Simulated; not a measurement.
```
Ge Sb Te
1.0
     4.32998    0.00000    0.00000
     2.16499   -3.74988    0.00000
     1.29900    0.00000  -17.64861
Ge Sb Te
1 4 4
Direct
  0.18572 0.00000 0.38095
  0.38228 0.33333 0.83685
  0.68915 0.66667 0.92505
  0.78961 0.66667 0.59018
  0.58182 0.33333 0.17172
  0.49040 0.33333 0.47643
  0.88103 0.66667 0.28547
  0.09391 0.00000 0.68698
  0.27752 0.00000 0.07492
```

Space group P1; a cell that goes back to a database of computed crystals (as listed there, or changed since), not necessarily the ambient phase; not relaxed (largest force 0.7 eV/Å).

Computed with DFT PBE, scalar-relativistic, plane waves, PAW.

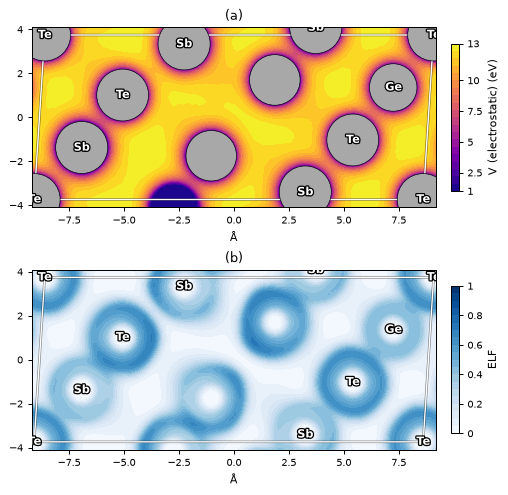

GeSb₄Te₄. (a) electrostatic potential energy of an electron; (b) electron localisation function on the (11̄0) plane of the conventional cell. Grey discs cover the atomic cores in the potential map.

Core electrons are frozen (PAW), and the valence fields are smoothed inside the atomic spheres.

Q: What does the map show?

A:
- The plane passes through Ge, Sb and Te nuclei.
- Atoms just off the plane (Sb, 0.3 Å away and Te, 0.3 Å away) can leave unmarked features too.
- Ge–Te (3.01 Å): the ELF peaks at about 0.65 in the valence shell of Te, 1.3 Å from its nucleus, and is about 0.55 at the midpoint.
- Sb–Te (3.03 Å): the ELF peaks at about 0.65 in the valence shell of Te, 1.3 Å from its nucleus, and is about 0.60 at the midpoint.
- Sb–Te (3.21 Å): the ELF peaks at about 0.65 in the valence shell of Te, 1.3 Å from its nucleus, and is about 0.45 at the midpoint.
- Outside the cores the potential energy rises away from the atoms and is highest about 2.7 Å from the nearest atoms; its zero is arbitrary.

Timing: the PBE single point behind this (9 atoms in its input) needed 51 s (wall time) on 2 threads of AMD EPYC 9R45 (Zen 5), with a peak memory of 1.6 GiB. Launch command: `dft run input.yaml --threads 2 --pin off --max-ram 5120MiB --backend cpu --events-out ev --progress --plain --runs-dir out`. The host was shared, and the program was a development build.
